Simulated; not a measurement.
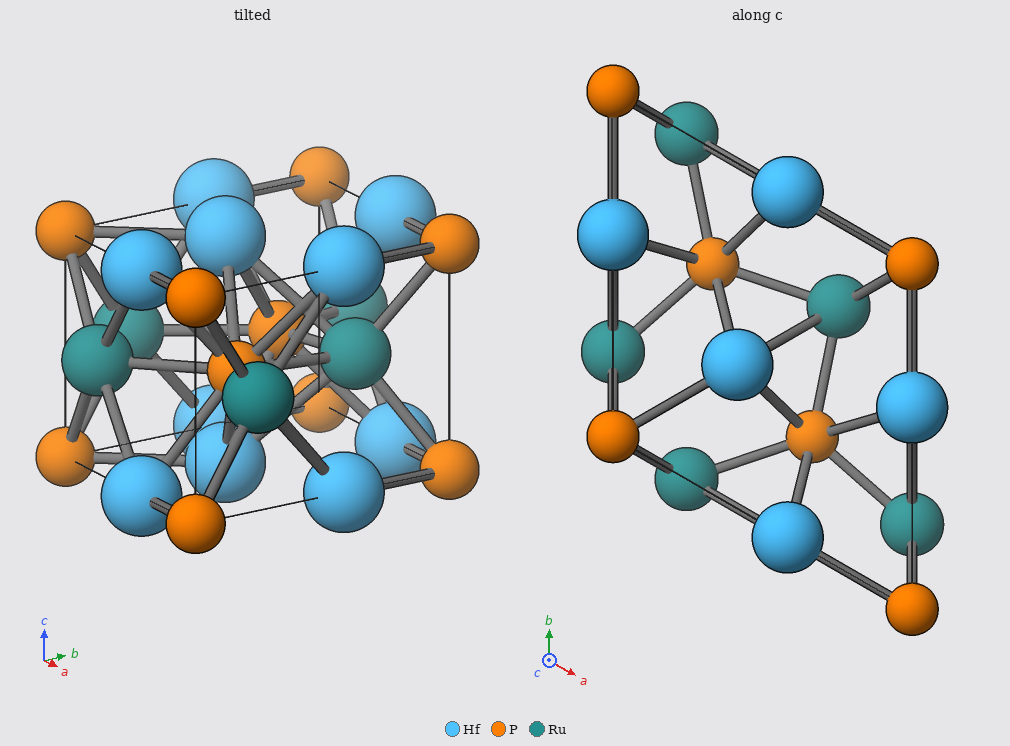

Shown here is a ball-and-stick view of the crystal, taken slightly off an axis and along the c axis. The parallelepiped is the conventional unit cell.

HfPRu, space group P-62m (No. 189), a = 6.436 Å, b = 6.436 Å, c = 3.789 Å, α = 90.00°, β = 90.00°, γ = 120.00°. The model was built from a structure listed in the Materials Project. Earlier steps of the study may have refined or changed the cell and positions. The program was used for an electronic-structure calculation on it.

This one geometry was computed with an electronic-structure code (DFT, plane waves, PAW) at four levels of theory: PBEsol, PBE, r2SCAN and PBE with spin-orbit coupling.

Question: Which level gives the highest pressure at this volume, and what does that say about its equilibrium volume?

Answer: Highest: PBE (0.0 GPa) and PBE with spin-orbit coupling (-0.2 GPa), which points to the largest equilibrium volume. Lowest, with the smallest volume: PBEsol (-6.9 GPa). Levels within 0.5 GPa of each other can't be told apart.

Question: How does the band gap change with the level of theory?

Answer: All levels give a metal.

Question: Collect the results in a table.

Answer:
| level | cutoff (eV) | k-mesh of the run's cell | gap (eV) | pressure (GPa) |
| --- | --- | --- | --- | --- |
| PBEsol | 420 | 6×6×10 | metal | -6.9 |
| PBE | 420 | 6×6×10 | metal | 0.0 |
| r2SCAN | 500 | 6×6×10 | metal | -3.3 |
| PBE with spin-orbit coupling | 420 | 6×6×10 | metal | -0.2 |

Gaps are taken on the k-mesh or band path of each run.

Wall time of the runs with 9 atoms in the input: PBE single point, 3.5 min; PBEsol single point, 3.5 min; r2SCAN single point, 5.7 min; PBE single point with spin-orbit coupling, 12 min. They ran on 2 threads of Arm Neoverse V1. Launch command: `dft run input.yaml --threads 2 --pin off --max-ram 5120MiB --backend cpu --events-out ev --progress --plain --runs-dir out`. Each time covers all that its run computed. The hosts were shared, so the times are rough. The program was a development build.
